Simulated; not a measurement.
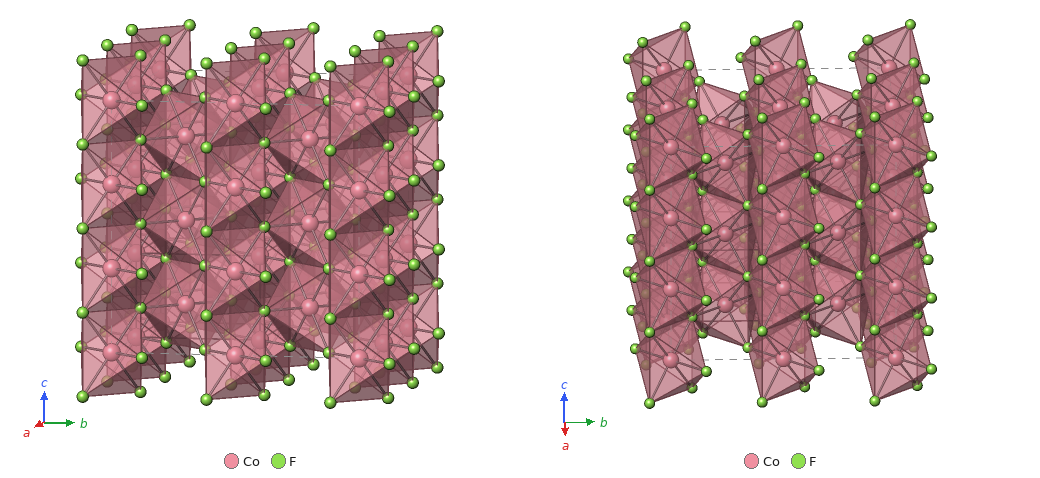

Polyhedra are drawn about Co (bonds: Co–F below 2.4 Å); other atoms are plain spheres. Two views of the same piece.

CoF2 (space group P4_2/mnm, No. 136): the geometry relaxed at a target pressure of -3 GPa with the program, DFT PBE+U, scalar-relativistic, plane waves, PAW.

Sharing among the drawn polyhedra:

| site | polyhedron | corner-sharing neighbours | edge-sharing | face-sharing | bond (Å) |
| --- | --- | --- | --- | --- | --- |
| Co | CoF6 octahedron | 8 | 2 | 0 | 2.09–2.10 |

They form a three-dimensional framework of corner- and edge-sharing octahedra.

The run behind this (6 atoms in its input) took 99 s (wall time) on one thread of Intel Xeon 6975P-C (Granite Rapids), with a peak memory of 0.7 GiB. The host was shared, and the program was a development build.
